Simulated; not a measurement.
Geometry relaxation of MoTe2 (part 2 of 2)

Continued. System: MoTe2 (slab, 6 atoms in the cell). Method: DFT PBE+D3(BJ), scalar-relativistic, plane waves, PAW, no spin polarisation; cutoff 420 eV, 10×6×1 k-mesh, Gaussian smearing of 0.1 eV. The structure derives from an entry of the Crystallography Open Database. It belongs to a series of runs on one base structure; here: biaxial strain +0.070, atoms relaxed.

Geometry of the input (Å; fractional positions):
```
3.6253  0.0000  0.0000
0.0000  6.7779  0.0000
0.0000  0.0000  34.2184
Te 0.2500  0.5004  0.4395
Te 0.7500  0.9910  0.4563
Mo 0.7500  0.6056  0.4975
Mo 0.2500  0.2407  0.5025
Te 0.2500  0.8553  0.5437
Te 0.7500  0.3459  0.5605
```

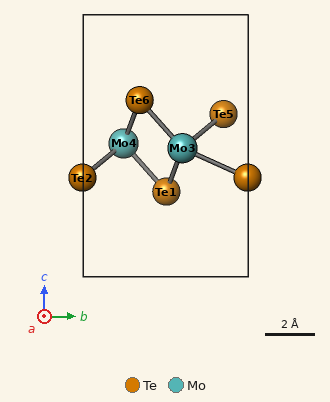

*The geometry at step 2 of the log (ball-and-stick view of the cell of the calculation, with the vacuum cut short, along the a axis; atoms are numbered from 1 in the order of the input).*

## The program's output, continued
```
SCF iter   1: F=—  HF=-37835.076718 eV  |F-HF|=—  |Δ(HF+E_count)|=         —  Δρ=7.94e-4  dr2=9.59e-3  ethr=2.29e-4  ⟨swp⟩=2.8  Hψ=2308  notcnv=0  defer=51
preconditioner: auto → LDOS  [metal: Δε(μ)=0.084 eV  Ē_g=6.833 eV  σ=0.100 eV  W_gap=0.38  n_scr=78 (ndim 8)  ℏωp=7.7 eV  f_vac=0.777  D(μ)=2.38/eV (n_scr^D=6)  β→1.0]
SCF iter   2: F=—  HF=-37835.076729 eV  |F-HF|=—  |Δ(HF+E_count)|=   1.06e-5  Δρ=6.81e-4  dr2=1.04e-2  ethr=1.04e-5  ⟨swp⟩=3.3  Hψ=2399  notcnv=0  defer=51
SCF iter   3: F=—  HF=-37835.075837 eV  |F-HF|=—  |Δ(HF+E_count)|=   8.92e-4  Δρ=2.50e-4  dr2=1.86e-3  ethr=1.04e-5  ⟨swp⟩=2.7  Hψ=1807  notcnv=0  defer=51
SCF iter   4: F=—  HF=-37835.075620 eV  |F-HF|=—  |Δ(HF+E_count)|=   2.17e-4  Δρ=5.18e-5  dr2=3.58e-5  ethr=2.02e-6  ⟨swp⟩=2.8  Hψ=1954  notcnv=0  defer=51
SCF iter   5: F=—  HF=-37835.075422 eV  |F-HF|=—  |Δ(HF+E_count)|=   1.98e-4  Δρ=1.11e-5  dr2=1.91e-6  ethr=3.90e-8  ⟨swp⟩=3.3  Hψ=2539  notcnv=0  defer=51
iter 6 did not close the SCF: its close was put off until two iterations running show no level that it waits for move by more than its bar (scf_convergence_deferred on its scf_iter line)
SCF iter   6: F=-37835.075423 eV  HF=-37835.075423 eV  |F-HF|=3.62e-7  |Δ(HF+E_count)|=   9.65e-7  Δρ=2.78e-6  dr2=6.64e-8  ethr=1.82e-9  ⟨swp⟩=28.9  Hψ=14299  notcnv=0
iter 7 did not close the SCF: its close was put off until two iterations running show no level that it waits for move by more than its bar (scf_convergence_deferred on its scf_iter line)
SCF iter   7: F=-37835.075423 eV  HF=-37835.075423 eV  |F-HF|=2.77e-8  |Δ(HF+E_count)|=   3.52e-7  Δρ=9.61e-7  dr2=9.45e-9  ethr=7.22e-11  ⟨swp⟩=13.8  Hψ=10749  notcnv=0
SCF iter   8: F=-37835.075423 eV  HF=-37835.075423 eV  |F-HF|=6.06e-9  |Δ(HF+E_count)|=   2.45e-8  Δρ=3.60e-7  dr2=1.34e-9  ethr=1.03e-11  ⟨swp⟩=11.7  Hψ=10309  notcnv=0
SCF 4 converged in 8 iterations: F = -37835.075423 eV  dr2 = 1.34e-9
relax step   4: F+E_penalty+E_count = -37835.07542298 eV  Δ(F+E_penalty+E_count) = -7.993e-3 eV  max|allowed force component| = 1.022e-1 eV/Å  Δτ_max = 0.0235 Å  (8 SCF iters, dr2 threshold 1.67e-6 eV, accepted)
SCF iter   1: F=—  HF=-37835.077050 eV  |F-HF|=—  |Δ(HF+E_count)|=         —  Δρ=4.01e-4  dr2=1.14e-3  ethr=3.03e-5  ⟨swp⟩=2.0  Hψ=2332  notcnv=0  defer=51
preconditioner: auto → LDOS  [metal: Δε(μ)=0.048 eV  Ē_g=6.837 eV  σ=0.100 eV  W_gap=0.26  n_scr=78 (ndim 8)  ℏωp=7.7 eV  f_vac=0.777  D(μ)=2.40/eV (n_scr^D=6)  β→1.0]
SCF iter   2: F=—  HF=-37835.076854 eV  |F-HF|=—  |Δ(HF+E_count)|=   1.96e-4  Δρ=1.70e-4  dr2=2.64e-4  ethr=1.24e-6  ⟨swp⟩=3.0  Hψ=2472  notcnv=0  defer=51
SCF iter   3: F=—  HF=-37835.076606 eV  |F-HF|=—  |Δ(HF+E_count)|=   2.48e-4  Δρ=4.73e-5  dr2=5.23e-5  ethr=2.87e-7  ⟨swp⟩=3.0  Hψ=2241  notcnv=0  defer=51
SCF iter   4: F=—  HF=-37835.076602 eV  |F-HF|=—  |Δ(HF+E_count)|=   4.10e-6  Δρ=2.22e-5  dr2=6.14e-6  ethr=5.68e-8  ⟨swp⟩=3.5  Hψ=2408  notcnv=0  defer=51
SCF iter   5: F=-37835.076602 eV  HF=-37835.076602 eV  |F-HF|=5.06e-7  |Δ(HF+E_count)|=   4.59e-7  Δρ=5.54e-6  dr2=2.18e-7  ethr=7.10e-10  ⟨swp⟩=25.7  Hψ=15017  notcnv=0
SCF 5 converged in 5 iterations: F = -37835.076602 eV  dr2 = 2.18e-7
relax step   5: F+E_penalty+E_count = -37835.07660236 eV  Δ(F+E_penalty+E_count) = -1.179e-3 eV  max|allowed force component| = 3.886e-2 eV/Å  Δτ_max = 0.0110 Å  (5 SCF iters, dr2 threshold 6.53e-7 eV, accepted)
SCF iter   1: F=—  HF=-37835.077132 eV  |F-HF|=—  |Δ(HF+E_count)|=         —  Δρ=2.26e-4  dr2=3.45e-4  ethr=5.01e-6  ⟨swp⟩=2.2  Hψ=2371  notcnv=0  defer=49
preconditioner: auto → LDOS  [metal: Δε(μ)=0.052 eV  Ē_g=6.836 eV  σ=0.100 eV  W_gap=0.28  n_scr=78 (ndim 8)  ℏωp=7.7 eV  f_vac=0.777  D(μ)=2.31/eV (n_scr^D=6)  β→1.0]
SCF iter   2: F=—  HF=-37835.077088 eV  |F-HF|=—  |Δ(HF+E_count)|=   4.40e-5  Δρ=1.11e-4  dr2=1.75e-4  ethr=3.75e-7  ⟨swp⟩=3.2  Hψ=2485  notcnv=0  defer=49
SCF iter   3: F=—  HF=-37835.076854 eV  |F-HF|=—  |Δ(HF+E_count)|=   2.34e-4  Δρ=2.82e-5  dr2=1.79e-5  ethr=1.90e-7  ⟨swp⟩=3.0  Hψ=2200  notcnv=0  defer=49
SCF iter   4: F=—  HF=-37835.076850 eV  |F-HF|=—  |Δ(HF+E_count)|=   3.49e-6  Δρ=8.01e-6  dr2=8.03e-7  ethr=1.94e-8  ⟨swp⟩=3.2  Hψ=2209  notcnv=0  defer=49
SCF iter   5: F=-37835.076850 eV  HF=-37835.076850 eV  |F-HF|=5.41e-9  |Δ(HF+E_count)|=   1.25e-7  Δρ=2.55e-6  dr2=1.07e-7  ethr=2.37e-10  ⟨swp⟩=25.5  Hψ=13633  notcnv=0
SCF 6 converged in 5 iterations: F = -37835.076850 eV  dr2 = 1.07e-7
relax step   6: F+E_penalty+E_count = -37835.07685039 eV  Δ(F+E_penalty+E_count) = -2.480e-4 eV  max|allowed force component| = 8.978e-3 eV/Å  Δτ_max = 0.0087 Å  (5 SCF iters, dr2 threshold 2.18e-7 eV, accepted)
iter 1 solved again at ethr=1.19e-10 eV; its pass at ethr=3.10e-3 eV (dr2=1.09e-7 eV) is discarded
SCF iter   1: F=—  HF=-37835.076862 eV  |F-HF|=—  |Δ(HF+E_count)|=         —  Δρ=2.55e-6  dr2=1.07e-7  ethr=1.19e-10  ⟨swp⟩=1.0  Hψ=3312  notcnv=0
preconditioner: auto → LDOS  [metal: Δε(μ)=0.052 eV  Ē_g=6.836 eV  σ=0.100 eV  W_gap=0.29  n_scr=78 (ndim 8)  ℏωp=7.7 eV  f_vac=0.777  D(μ)=2.31/eV (n_scr^D=6)  β→1.0]
SCF iter   2: F=—  HF=-37835.076850 eV  |F-HF|=—  |Δ(HF+E_count)|=   1.20e-5  Δρ=3.40e-6  dr2=3.43e-7  ethr=1.17e-10  ⟨swp⟩=2.0  Hψ=2353  notcnv=0
SCF iter   3: F=-37835.076850 eV  HF=-37835.076850 eV  |F-HF|=1.02e-9  |Δ(HF+E_count)|=  4.73e-10  Δρ=3.98e-7  dr2=4.50e-9  ethr=1.09e-10  ⟨swp⟩=14.0  Hψ=12078  notcnv=0
SCF 7 converged in 3 iterations: F = -37835.076850 eV  dr2 = 4.50e-9
relax step   7: F+E_penalty+E_count = -37835.07685047 eV  Δ(F+E_penalty+E_count) = -7.822e-8 eV  max|allowed force component| = 8.945e-3 eV/Å  Δτ_max = 0.0000 Å  (3 SCF iters, accepted)
NSCF: frozen V_eff on 41 k-points
SCF converged after 3 iterations
Free energy (F): -37835.076850 eV
Harris-Foulkes:  -37835.076850 eV  (|F-HF|=1.02e-9)
Internal energy: -37835.065311 eV  (E = F + TS)
E sigma→0 (E₀):  -37835.071081 eV
Entropy (-TS):   -0.011539 eV (-1.923 meV/atom)
Fermi energy:    -4.715866 eV
--- Per-component energies (eV) ---
  E_band       = -2725.550189
  E_kinetic    = 1597.925512
  E_local      = -219399.147419  (includes V_loc(G=0)·N_el)
  E_nonlocal   = -953.791833
  E_hartree    = 109354.408162
  E_xc         = -860.465039
  E_vxc        = -869.610352  (∫ρ·V_xc dr)
  E_paw        = -25053.279112  (= ΣΔE_a)
  E_vpaw       = -1809.730112  (= ΣTr[D̂ρ^β])
  E_aug_tail   = -0.000663  (compensation charges beyond the density's cutoff)
  E_ewald      = 97481.414069
  E_disp       = -2.128989  (pairwise vdW)
  E_smearing   = -0.011539  (= −TS)
  E_closure    = 0.000000  (closes the sum)
  Σ components = -37835.076850   (vs F -37835.076850, Δ=0.00e0)
--- Forces (eV/Å), atoms counted from 1 ---
  atom   1  Te    -0.00000000    -0.00159205     0.00101482
  atom   2  Te    -0.00000000    -0.00491589     0.00170006
  atom   3  Mo     0.00000000     0.00101726     0.00894502
  atom   4  Mo    -0.00000000    -0.00101726    -0.00894502
  atom   5  Te     0.00000000     0.00491589    -0.00170006
  atom   6  Te     0.00000000     0.00159205    -0.00101482
  max |Σ_I F_I| component: 1.30e-18 eV/Å
--- 2D stress c σ (N/m, compression-positive) ---
       -4.864356      -0.000000      -0.000000
       -0.000000      -6.849531       0.000000
        0.000000       0.000000       0.000000
  P = ½ c Tr σ = -5.8569 N/m
--- Band table (eV; the first three rows and the last of 24) ---
  k-point 0: bands = ["-65.7795", "-65.7505", "-41.4730", "-41.4665", "-41.4639", "-41.4619", "-41.4443", "-41.4400", "-41.4358", "-41.4315", "-41.4228", "-41.4215", "-41.4110", "-41.4082", "-41.3988", "-41.3928", "-41.3852", "-41.3817", "-41.3578", "-41.3551", "-41.3471", "-41.3457", "-39.9835", "-39.9407", "-39.8798", "-39.8527", "-39.6658", "-39.6226", "-17.0904", "-16.0802", "-15.7313", "-15.3047", "-9.7981", "-9.2262", "-8.7887", "-8.2413", "-7.1832", "-7.1551", "-7.1395", "-6.5917", "-6.3049", "-6.1327", "-5.4147", "-5.3045", "-4.7814", "-4.7532", "-4.3217", "-4.1927", "-3.2430", "-2.8183", "-2.5135", "-1.8963 (-1.8963°)", "-1.7269 (-1.7269°)", "-1.4196 (-1.4196°)", "-0.7447", "-0.3730"]
  k-point 1: bands = ["-65.7795", "-65.7506", "-41.4730", "-41.4665", "-41.4637", "-41.4620", "-41.4444", "-41.4400", "-41.4360", "-41.4312", "-41.4230", "-41.4214", "-41.4112", "-41.4082", "-41.3988", "-41.3928", "-41.3852", "-41.3818", "-41.3578", "-41.3552", "-41.3471", "-41.3456", "-39.9810", "-39.9404", "-39.8808", "-39.8530", "-39.6657", "-39.6239", "-17.0255", "-16.0729", "-15.8459", "-15.3068", "-9.7338", "-9.0763", "-8.7566", "-8.2007", "-7.3747", "-7.1475", "-7.0774", "-6.6763", "-6.3267", "-5.9776", "-5.4787", "-5.3397", "-4.9773", "-4.7760", "-4.4387", "-4.1004", "-3.3233", "-2.7077", "-2.6930", "-1.8875 (-1.8875°)", "-1.7141 (-1.7141°)", "-1.4132 (-1.4132°)", "-0.6500", "-0.2684"]
  k-point 2: bands = ["-65.7795", "-65.7506", "-41.4729", "-41.4664", "-41.4633", "-41.4623", "-41.4447", "-41.4400", "-41.4363", "-41.4306", "-41.4234", "-41.4214", "-41.4115", "-41.4083", "-41.3988", "-41.3928", "-41.3852", "-41.3818", "-41.3577", "-41.3553", "-41.3472", "-41.3453", "-39.9759", "-39.9397", "-39.8832", "-39.8536", "-39.6656", "-39.6266", "-16.8449", "-16.1840", "-15.9773", "-15.3313", "-9.5288", "-8.9866", "-8.4607", "-8.2928", "-7.5240", "-7.1084", "-6.9568", "-6.6344", "-6.4976", "-5.8759", "-5.6285", "-5.4811", "-5.2623", "-4.9501", "-4.6423", "-4.0099", "-3.3596", "-2.9690", "-2.4713", "-1.8193", "-1.7389", "-1.3783 (-1.3783°)", "-0.4565", "-0.0677"]
  k-point 23: bands = ["-65.7621", "-65.7621", "-41.4705", "-41.4705", "-41.4529", "-41.4529", "-41.4412", "-41.4412", "-41.4280", "-41.4280", "-41.4263", "-41.4263", "-41.4065", "-41.4065", "-41.4046", "-41.4046", "-41.3840", "-41.3840", "-41.3543", "-41.3543", "-41.3465", "-41.3465", "-40.0145", "-40.0145", "-39.8559", "-39.8559", "-39.6385", "-39.6385", "-15.4411", "-15.4411", "-15.1627", "-15.1627", "-9.9150", "-9.9150", "-8.8235", "-8.8235", "-7.7844", "-7.7844", "-7.1572", "-7.1572", "-6.7872", "-6.7872", "-6.5055", "-6.5055", "-5.4112", "-5.4112", "-3.8348", "-3.8348", "-2.8342", "-2.8342", "-2.5141", "-2.5141", "-1.5574", "-1.5574", "-0.5465", "-0.5465"]
  ° read free of the cell's end (the report's vacuum.weakly_bound_levels)
--- Relaxed structure (7 steps of the walk, 6 accepted, 0 SCFs on fresh bases) ---
  F+E_penalty+E_count = -37835.07685047 eV   max|allowed force component| = 8.945e-3 eV/Å
  cell:  # Å, volume = 840.8195 Å³
    - [3.6253260664, 0.0, 0.0]
    - [0.0, 6.7779040682, 0.0]
    - [0.0, 0.0, 34.2184459082]
  atoms:
    - { symbol: Te, position: [0.25, 0.5014928369563943, 0.44189738022013486] }
    - { symbol: Te, position: [0.7500000000000001, 0.9969185374056038, 0.45985376248373944] }
    - { symbol: Mo, position: [0.7500000000000001, 0.6045107105792428, 0.4973836960828086] }
    - { symbol: Mo, position: [0.25, 0.2417808954207574, 0.5026163039171914] }
    - { symbol: Te, position: [0.25, 0.8493730685943965, 0.5401462375162606] }
    - { symbol: Te, position: [0.7500000000000001, 0.3447987690436058, 0.5581026197798651] }
```

## Trajectory as extended XYZ (Å, eV, eV/Å), 7 frames, from step=1 to step=7
```
6
Lattice="3.6253 0.0000 0.0000 0.0000 6.7779 0.0000 0.0000 0.0000 34.2184" Properties=species:S:1:pos:R:3:forces:R:3 step=1 energy=-37834.88010
Te    0.9063    3.3914   15.0379    0.0000   0.0366   1.1199
Te    2.7190    6.7171   15.6122    0.0000   0.1523   0.7636
Mo    2.7190    4.1048   17.0233    0.0000  -0.1895  -0.1346
Mo    0.9063    1.6313   17.1952    0.0000   0.1895   0.1346
Te    0.9063    5.7969   18.6062    0.0000  -0.1523  -0.7636
Te    2.7190    2.3447   19.1805    0.0000  -0.0366  -1.1199
6
Lattice="3.6253 0.0000 0.0000 0.0000 6.7779 0.0000 0.0000 0.0000 34.2184" Properties=species:S:1:pos:R:3:forces:R:3 step=2 energy=-37834.83037 accepted=F
Te    0.9063    3.4157   15.2328    0.0000  -0.0613  -1.8243
Te    2.7190    6.7497   15.8051    0.0000  -0.0218  -0.4928
Mo    2.7190    4.0779   17.0116    0.0000   0.6074   0.6595
Mo    0.9063    1.6582   17.2068    0.0000  -0.6074  -0.6595
Te    0.9063    5.7643   18.4133    0.0000   0.0218   0.4928
Te    2.7190    2.3204   18.9856    0.0000   0.0613   1.8243
6
Lattice="3.6253 0.0000 0.0000 0.0000 6.7779 0.0000 0.0000 0.0000 34.2184" Properties=species:S:1:pos:R:3:forces:R:3 step=3 energy=-37835.06743
Te    0.9063    3.4013   15.1095    0.0000   0.0235   0.1568
Te    2.7190    6.7335   15.7079    0.0000   0.0962   0.1635
Mo    2.7190    4.0893   17.0215    0.0000   0.1069  -0.0230
Mo    0.9063    1.6467   17.1970    0.0000  -0.1069   0.0230
Te    0.9063    5.7805   18.5105    0.0000  -0.0962  -0.1635
Te    2.7190    2.3348   19.1089    0.0000  -0.0235  -0.1568
6
Lattice="3.6253 0.0000 0.0000 0.0000 6.7779 0.0000 0.0000 0.0000 34.2184" Properties=species:S:1:pos:R:3:forces:R:3 step=4 energy=-37835.07542
Te    0.9063    3.3998   15.1277    0.0000  -0.0116  -0.0756
Te    2.7190    6.7480   15.7264    0.0000   0.0336   0.0393
Mo    2.7190    4.0987   17.0168    0.0000   0.0236   0.1022
Mo    0.9063    1.6373   17.2017    0.0000  -0.0236  -0.1022
Te    0.9063    5.7660   18.4920    0.0000  -0.0336  -0.0393
Te    2.7190    2.3363   19.0907    0.0000   0.0116   0.0756
6
Lattice="3.6253 0.0000 0.0000 0.0000 6.7779 0.0000 0.0000 0.0000 34.2184" Properties=species:S:1:pos:R:3:forces:R:3 step=5 energy=-37835.07660
Te    0.9063    3.4077   15.1222    0.0000  -0.0096   0.0131
Te    2.7190    6.7541   15.7356    0.0000   0.0035  -0.0116
Mo    2.7190    4.0977   17.0254    0.0000  -0.0035  -0.0389
Mo    0.9063    1.6384   17.1931    0.0000   0.0035   0.0389
Te    0.9063    5.7599   18.4829    0.0000  -0.0035   0.0116
Te    2.7190    2.3284   19.0963    0.0000   0.0096  -0.0131
6
Lattice="3.6253 0.0000 0.0000 0.0000 6.7779 0.0000 0.0000 0.0000 34.2184" Properties=species:S:1:pos:R:3:forces:R:3 step=6 energy=-37835.07685
Te    0.9063    3.3991   15.1210    0.0000  -0.0016   0.0011
Te    2.7190    6.7570   15.7355    0.0000  -0.0049   0.0018
Mo    2.7190    4.0973   17.0197    0.0000   0.0010   0.0090
Mo    0.9063    1.6388   17.1987    0.0000  -0.0010  -0.0090
Te    0.9063    5.7570   18.4830    0.0000   0.0049  -0.0018
Te    2.7190    2.3370   19.0974    0.0000   0.0016  -0.0011
6
Lattice="3.6253 0.0000 0.0000 0.0000 6.7779 0.0000 0.0000 0.0000 34.2184" Properties=species:S:1:pos:R:3:forces:R:3 step=7 energy=-37835.07685
Te    0.9063    3.3991   15.1210    0.0000  -0.0016   0.0010
Te    2.7190    6.7570   15.7355    0.0000  -0.0049   0.0017
Mo    2.7190    4.0973   17.0197    0.0000   0.0010   0.0089
Mo    0.9063    1.6388   17.1987    0.0000  -0.0010  -0.0089
Te    0.9063    5.7570   18.4830    0.0000   0.0049  -0.0017
Te    2.7190    2.3370   19.0974    0.0000   0.0016  -0.0010
```

## Summary

| quantity | value |
| --- | --- |
| outcome | converged |
| electrons treated | 92 |
| free energy | −37835.0769 eV |
| work function, top face | 4.72 eV |
| work function, bottom face | 4.72 eV |
| Fermi energy | −4.716 eV |
| gap on the k-point mesh | none (metallic) |
| final volume | 840.82 Å³ |
| work function (upper face) | 4.72 eV |
| largest force (length of the vector) at the end | 0.009 eV/Å |
| hardware | 4 threads of Arm Neoverse V1, 24 GiB of memory available, shared host |
| wall time | 2.8 min (CPU time 11 min) |
| peak memory | 2.1 GiB |

## Remarks

The program warns: the SCF threshold is looser than advised for the printed stress.
